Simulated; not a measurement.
Read the following structure.

```
Br Ru
1.0
     6.57038    0.00000    0.00000
    -3.28519    5.69012    0.00000
     0.00000    0.00000    5.92921
Br Ru
6 2
Cartesian
  2.0368 0.0000 1.4823
  1.0184 1.7639 4.4469
  5.5520 1.7639 1.4823
  4.5336 0.0000 4.4469
  2.2668 3.9262 1.4823
  4.3036 3.9262 4.4469
  0.0000 0.0000 0.0000
  0.0000 0.0000 2.9646
```

Interpret the file: composition, symmetry and coordination.

Answer. It has the composition RuBr$_{3}$. It belongs to space group P6_3/mcm (No. 193) and has a primitive hexagonal lattice. Atoms per cell: 8 (2 Ru, 6 Br). Around each Br lie two Ru in a bent arrangement at 2.52 Å. The neighbours of Ru are six Br in an octahedral arrangement at 2.52 Å. Not all metal-metal contacts are counted. The bonds build RuBr3 chains along [001].

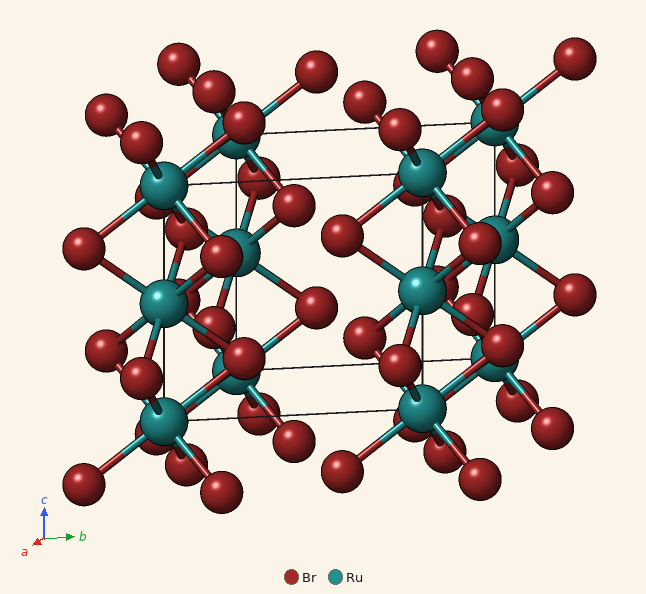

Ball-and-stick drawing of the structure, looking slightly off an axis. The edges of the conventional unit cell are marked. Neighbours across the faces are drawn wherever a bond reaches them. Colours: ruthenium teal, bromine red.

Shown is a structure as deposited in the Crystallography Open Database, scaled to 102.3 % of the listed volume, as it stood before any relaxation. It went into a calculation with the program.

The run behind this (8 atoms in its input) took 2.2 min of wall time on one thread (processor not recorded). The program was a development build.
